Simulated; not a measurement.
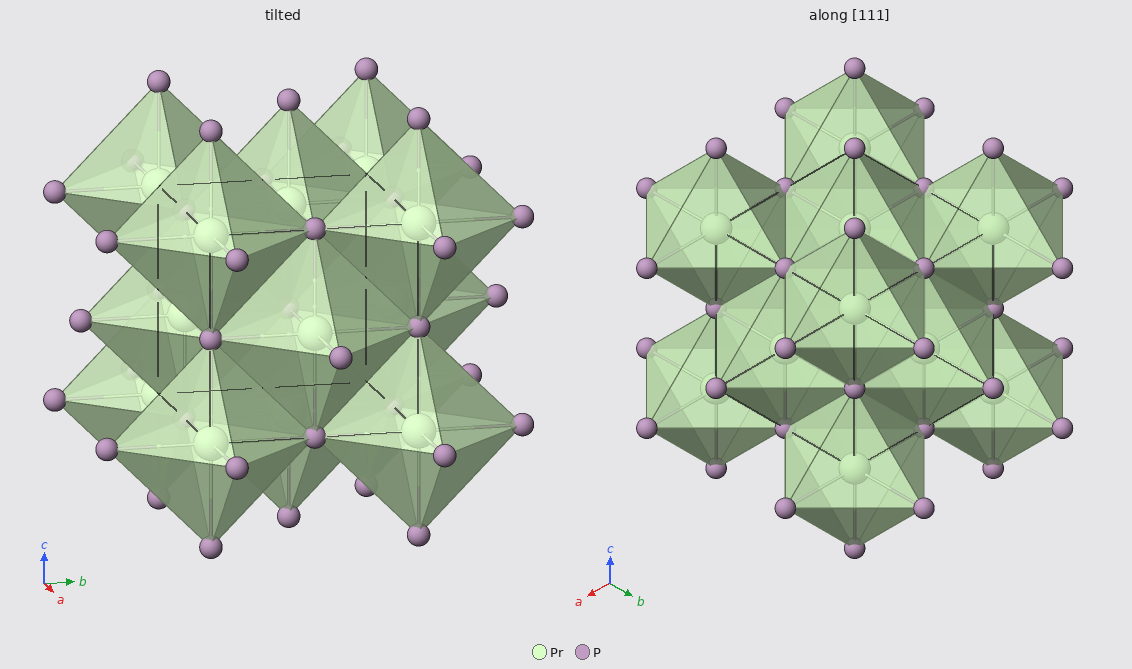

The crystal in a polyhedral representation, seen slightly off an axis and along [111]. Atoms at the boundary of the conventional unit cell (the box) are drawn once for each face, edge or corner they touch. A few atoms beyond the faces are included.

Explain the picture.

The material is PrP. The structure has Fm-3m (No. 225) symmetry and a face-centred cubic lattice. The prototype is rock salt (NaCl type). Atoms per cell: 8 (4 Pr, 4 P). The polyhedra are PrP6 octahedra; they share corners and edges. The neighbours of Pr are six P in an octahedral arrangement. P is linked to six Pr in an octahedral arrangement. The bonds build a three-dimensional framework.

It goes back to a structure as deposited in the Crystallography Open Database. Earlier steps of the study may have refined or changed the cell and positions. An electronic-structure calculation with the program was run on it.

At this level of theory the cell isn't at rest (compressed, at 4 GPa), so its distances can differ from those at equilibrium, the more so the softer the solid.

The run behind this (2 atoms in its input) needed 7.7 s (wall time) on 2 threads of Arm Neoverse N1, with a peak memory of 0.33 GiB. The command was `dft run input.yaml --threads 2 --pin off --max-ram 5120MiB --backend cpu --events-out ev --progress --plain --runs-dir out`. The host was shared, and the program was a development build.
